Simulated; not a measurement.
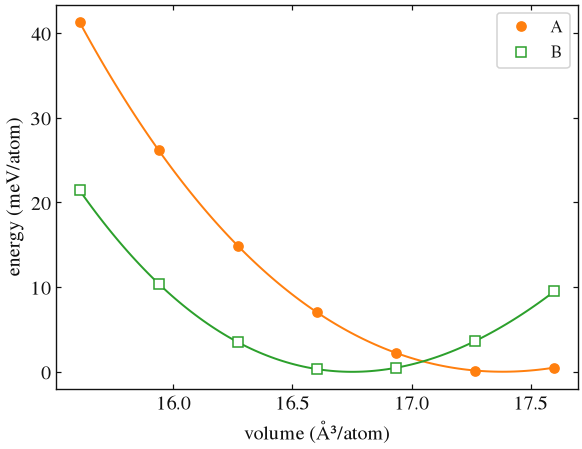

The figure compares two calculations of the energy against volume, each curve from its own zero. The first is for Al, space group Fm-3m (No. 225).

The cell holds 1 atom.

How it was computed, with an electronic-structure code: plane-wave DFT, no spin polarisation; energies at scaled volumes of the given cell, shape and fractions fixed, counted from the fit's minimum, third-order Birch-Murnaghan fit. Level: revPBE.

- k mesh: 11×11×11
- occupations: Fermi–Dirac
- smearing width: 0.05 eV
- potentials: built-in PAW
- wave cutoff: 420 eV
- density cutoff: 1680 eV

In the second, the level changes from revPBE to BLYP.

Question: Which of A and B is the second calculation, and what did the change do?

Answer: A. The equilibrium volume rises from 16.75 to 17.38 Å³/atom (+3.8 %) and the bulk modulus falls from 77.4 to 58.7 GPa (−24 %).

For both, limits of the calculation: the functional was run on potentials made for another functional.

V0 and the bulk modulus come from third-order Birch–Murnaghan fits.

Timing: 16 timed runs behind this took 0.31 to 4.1 s of wall time each (median 0.56 s), on 2 threads of Arm Neoverse N1 or Arm Neoverse V2. Among them: revPBE single point (7 runs), 0.31 to 0.38 s each; BLYP equation of state, 4.1 s. Each time covers all that its run computed. The hosts were shared, so the times are rough. The program was a development build.
